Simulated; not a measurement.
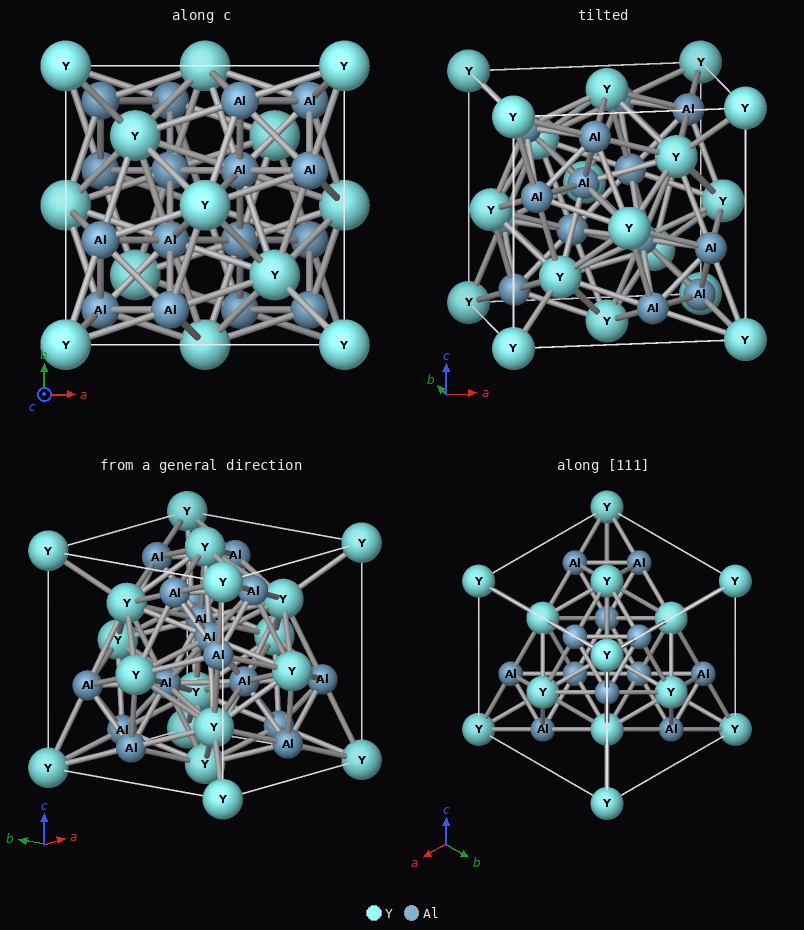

Ball-and-stick representation of a periodic structure, projected along the c axis, slightly off an axis, from a general direction and along [111]. Lines trace the edges of the conventional unit cell.

Cell constants: a = 7.849 Å, b = 7.849 Å, c = 7.849 Å, α = 90.00°, β = 90.00°, γ = 90.00°.

**What composition does the cell have?**

YAl2. The cell holds 8 Y, 16 Al, counting shared atoms by their share.

**Identify the Bravais lattice.**

Face-centred cubic.

**Which of the 230 space groups is it?**

Fd-3m (No. 227), with Y on 8a and Al on 16d.

**Which textbook structure type do you recognise?**

Cubic Laves phase (C15, MgCu₂ type).

It goes back to a structure listed in the Materials Project. Earlier steps of the study may have refined or changed the cell and positions. A calculation with the program used it as input.

Time and hardware: the PBE+D3(BJ) single point behind this (6 atoms in its input) took 1.4 s of wall time on one thread of Arm Neoverse V2, with a peak memory of 0.34 GiB. The host was shared, and the program was a development build.
